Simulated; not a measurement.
Cd₂TeSe

```cif
data_structure
_symmetry_space_group_name_H-M 'P 1'
_symmetry_Int_Tables_number 1
_cell_length_a 4.4429
_cell_length_b 4.4429
_cell_length_c 7.2734
_cell_angle_alpha 90.000
_cell_angle_beta 90.000
_cell_angle_gamma 120.000
_cell_volume 124.34
loop_
_atom_site_label
_atom_site_type_symbol
_atom_site_fract_x
_atom_site_fract_y
_atom_site_fract_z
_atom_site_occupancy
Cd1 Cd 0.66667 0.33333 0.48356 1
Cd2 Cd 0.00000 0.00000 0.01494 1
Te1 Te 0.00000 0.00000 0.62798 1
Se1 Se 0.66667 0.33333 0.12152 1
```

Space group P3m1; a cell that goes back to a database of computed crystals (as listed there, or changed since), not necessarily the ambient phase.

Computed with an electronic-structure code, DFT PBEsol, scalar-relativistic, plane waves, PAW.

The density is the valence pseudo-density of a PAW calculation; it isn't the true density close to the nuclei.

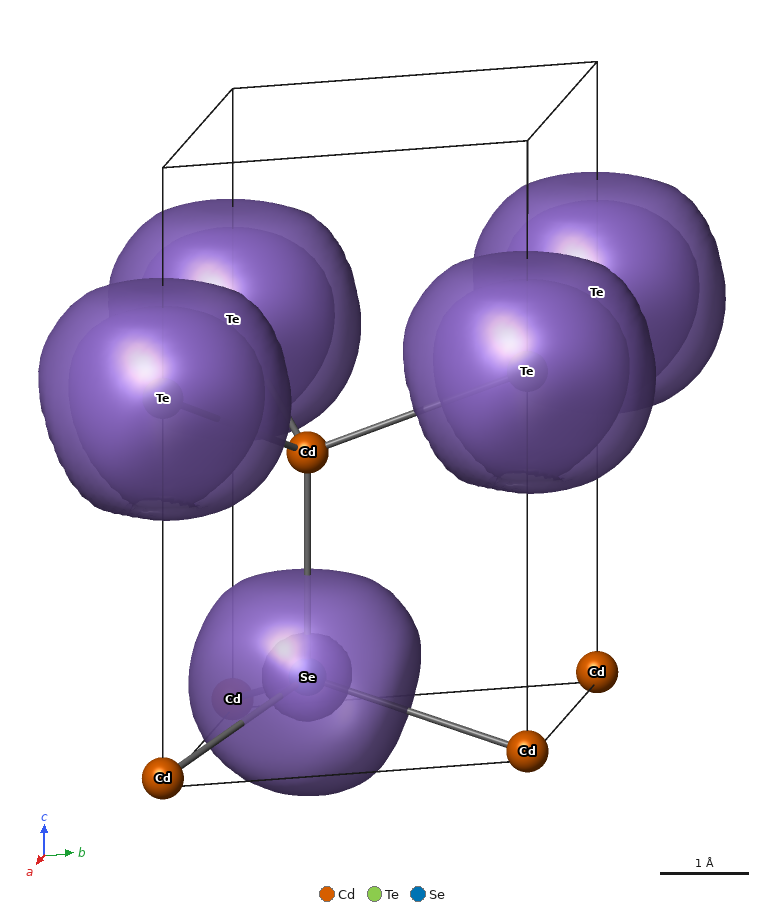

Figure 1. Isosurface of the ELF at 0.6 (purple), seen slightly off an axis. Core shells and regions of very low density are left out. Sticks mark near contacts.

> Where are the electrons localised?

The surface consists of one region wrapped around Se (its valence shell) and one region wrapped around Te (its valence shell), counted in one cell of 4 atoms. Regions shared between cells count once. Profiles from the grid: Cd–Se (2.63 Å): the ELF is about 0.40 at the midpoint. Cd–Te (2.77 Å): the ELF is about 0.50 at the midpoint and 0.20 at its lowest between the atoms.

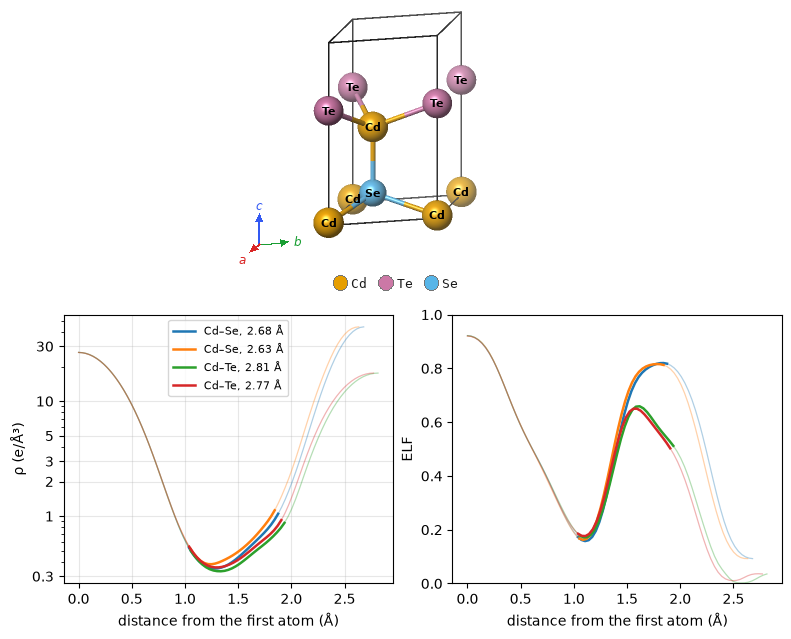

Figure 2. Valence charge density (pseudo) and electron localisation function along straight lines between neighbouring atoms. Thin, pale parts lie inside the atomic spheres. The structure is drawn too.

> Compare the contacts.

Cd–Se (2.68 Å): ρ is about 0.36 e/Å³ halfway; the ELF is about 0.40 at the midpoint and 0.15 at its lowest between the atoms.
Cd–Se (2.63 Å): ρ is about 0.4 e/Å³ halfway; the ELF is about 0.40 at the midpoint.
Cd–Te (2.81 Å): ρ is about 0.34 e/Å³ halfway; the ELF is about 0.50 at the midpoint.
Cd–Te (2.77 Å): ρ is about 0.37 e/Å³ halfway; the ELF is about 0.50 at the midpoint and 0.20 at its lowest between the atoms.

Run time: the PBEsol single point behind this (4 atoms in its input) needed 2.8 min of wall time on one thread of Arm Neoverse N1, with a peak memory of 0.61 GiB. Launch command: `dft run input.yaml --threads 1 --pin off --max-ram 2048MiB --backend cpu --events-out ev --progress --plain --runs-dir out`. The host was shared, and the program was a development build.
